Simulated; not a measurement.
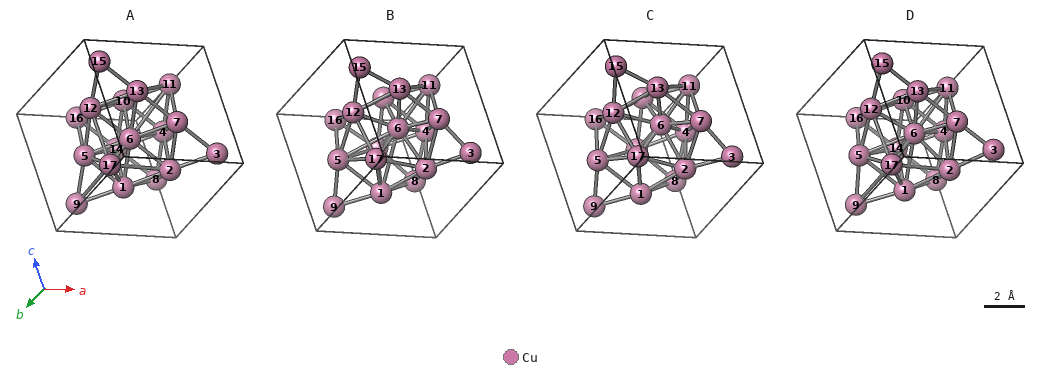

4 geometries from one relaxation of a defect cell of composition Cu, in shuffled order. Style: ball-and-stick. Shown: the cell of the calculation (origin shifted), from a free direction.

Case: Cu interstitial, charge +0, atoms relaxed at the host's cell.

Theory: DFT PBE, scalar-relativistic, plane waves, PAW. Settings: plane-wave cutoff 420 eV; k-point mesh 5 × 5 × 5; occupations gaussian; smearing width 0.1 eV; no spin polarisation; atoms relaxed in a fixed cell; force threshold 0.025 eV/Å; at most 45 steps.

Q: Order the frames from highest to lowest energy.

A: A, D, B, C. They are steps 0, 2, 4, 6, at +9.366 eV per cell of the calculation, +0.558 eV per cell of the calculation, +0.112 eV per cell of the calculation relative to the last. Over 6 geometry steps the energy falls by 9.366 eV per cell of the calculation. The largest force component goes from 16 to 0.014 eV/Å. The atom that moves furthest is Cu6 (0.92 Å along [3 −1 3]). The cell doesn't change. Among the contacts that change: Cu5–Cu6 2.490 → 3.676 Å, Cu1–Cu6 2.559 → 3.677 Å, Cu3–Cu6 2.637 → 3.675 Å, Cu6–Cu11 3.520 → 2.571 Å. Near contacts open: Cu11–Cu17 (1.97 → 2.60 Å), Cu1–Cu6 (2.56 → 3.68 Å), Cu3–Cu6 (2.64 → 3.67 Å), Cu5–Cu6 (2.49 → 3.68 Å).

Limits of the set-up: the periodic images lie only 6.3 Å apart, so the values are limited by the cell's size.

The PBE relaxation behind this (17 atoms in its input) took 15 min on 4 threads of Intel Xeon at 2.7 GHz, with a peak memory of 2.4 GiB. Launch command: `dft run input.yaml --threads 4 --pin off --max-ram 8192MiB --backend cpu --events-out ev --progress --plain --runs-dir out`. The machine was shared with other jobs. The program was a development build.
